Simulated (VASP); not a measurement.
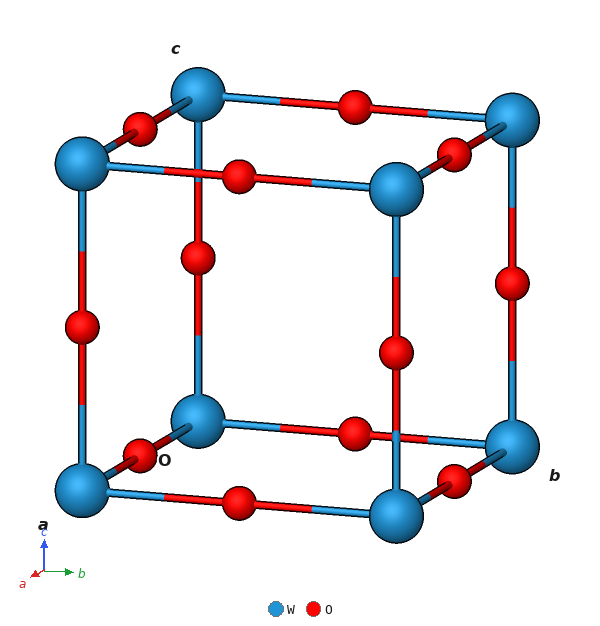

One unit cell is drawn above. Crystal: WO3, a cell listed in the Materials Project, as set up for an electronic-structure calculation. All values are computed from the atomic coordinates in the standard setting (tolerance 0.002 Å).

```xyz
4
Lattice="3.8062 0.0000 0.0000 0.0000 3.8062 0.0000 0.0000 0.0000 3.8062" Properties=species:S:1:pos:R:3 pbc="T T T"
W     0.0000    0.0000    0.0000
O     1.9031    0.0000    0.0000
O     0.0000    1.9031    0.0000
O     0.0000    0.0000    1.9031
```

> What is its point group?

m-3m (Oh), order 48, cubic system: three fourfold axes, four threefold axes, six twofold axes, nine mirror planes, an inversion centre.

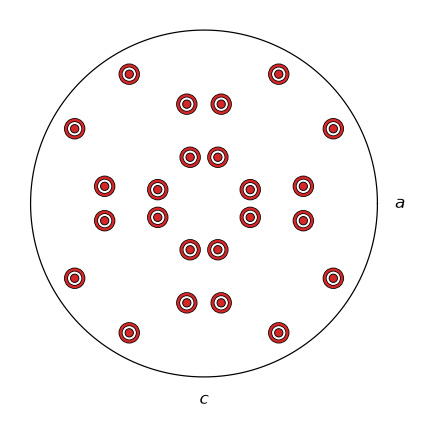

Stereographic projection: filled dots lie in the upper hemisphere, open rings in the lower. The poles are one general form. The b axis points at the viewer.

> What does this class allow?

Class m-3m is centrosymmetric, so neither piezoelectric nor pyroelectric; it is not chiral. Its Laue class is m-3m.

The PBE single point behind this (4 atoms in its input) took 12 s on one MPI rank of AMD EPYC 9R45 (Zen 5). Launch command: `mpirun -np 1 vasp_std > vasp.out`. The host was shared with other jobs.
